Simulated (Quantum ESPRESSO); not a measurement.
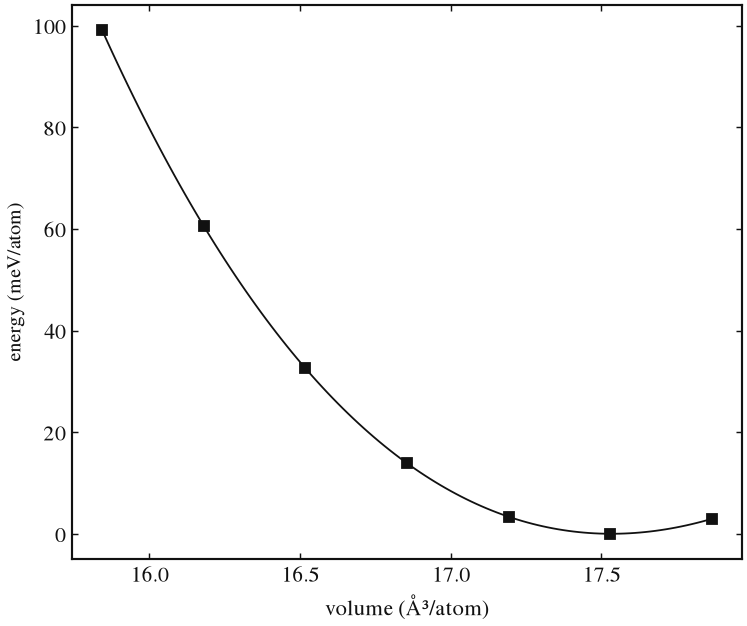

The figure shows the energy against volume for Au, space group Fm-3m (No. 225).

The given structure:
```yaml
crystal:
  lattice:
    - [0.00000, 2.03500, 2.03500]
    - [2.03500, 0.00000, 2.03500]
    - [2.03500, 2.03500, 0.00000]
  atoms:
    - { symbol: Au, position: [0.00000, 0.00000, 0.00000] }
```

Computed with Quantum ESPRESSO 7.5: plane-wave DFT, no spin polarisation; energies at scaled volumes of the given cell, shape and fractions fixed, counted from the fit's minimum, third-order Birch-Murnaghan fit. Level: rev-vdW-DF2.

k mesh 11×11×11; occupations Fermi–Dirac; smearing width 0.05 eV; potentials PseudoDojo 0.4.1 SR PBE standard; wave cutoff 1034 eV; density cutoff 4136 eV.

From this curve and the settings, what does the calculation give for the pressure at the same points?

The pressure falls from 21.01 GPa at volume 15.84 Å³/atom to −2.79 GPa at 17.87 Å³/atom, and changes sign near 17.53 Å³/atom.

| volume (Å³/atom) | pressure (GPa) |
| --- | --- |
| 15.84 | 21.01 |
| 16.18 | 15.67 |
| 16.52 | 10.98 |
| 16.85 | 6.85 |
| 17.19 | 3.21 |
| 17.53 | 0.01 |
| 17.87 | −2.79 |

Caveats: potentials made for another functional; spin-orbit coupling left out, heavy elements.

Time and hardware: the rev-vdW-DF2 equation of state behind this took 7.5 min on one thread of Arm Neoverse V2. Command: `OMP_NUM_THREADS=1 pw.x -in pw.in > pw.out`. The host was shared, so the time is rough.
